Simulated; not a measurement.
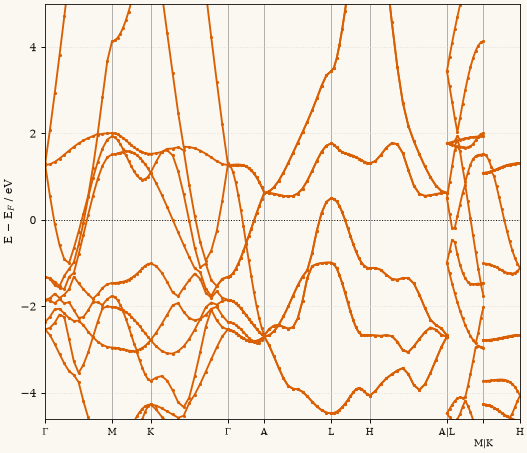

Band structure. Energies are counted from the Fermi level.

**Which system does the plot belong to?**
A. CsAuBr₃, space group I4/mmm, 10 atoms in the primitive cell (a = 7.759 Å, c = 11.308 Å (tetragonal axes)); LDA
B. LaRhGe₃, space group I4mm, 5 atoms in the primitive cell (a = 4.432 Å, c = 10.101 Å (tetragonal axes)); PBE+SOC
C. hcp Ru, space group P6_3/mmc, 2 atoms in the cell (a = 2.706 Å, c = 4.282 Å (hexagonal axes)); PBEsol

C. A metal: bands cross the Fermi level along this path. At K the nearest levels lie 1.01 eV below and 1.09 eV above the Fermi level. A hexagonal (primitive) lattice: the path Γ–M–K–Γ–A–L–H–A|L–M|K–H runs through the special points of its Brillouin zone.

Computed with an electronic-structure code: PBEsol, built-in PAW, no spin polarisation, no spin-orbit coupling, 11×11×6 k mesh, 420 eV cutoff, Fermi-Dirac smearing of 0.05 eV.

The PAW data sets were made with another functional. The cell is at −6 GPa in this functional. Bands are joined in order of energy, so crossings between the computed points show as kinks or gaps.

Time and hardware: 3 timed runs behind this (inputs of 2 to 10 atoms) needed 0.89 s to 3 min of wall time each, on 2 to 4 threads of various AMD EPYC and Intel Xeon processors. The hosts were shared with other jobs. The program was a development build.
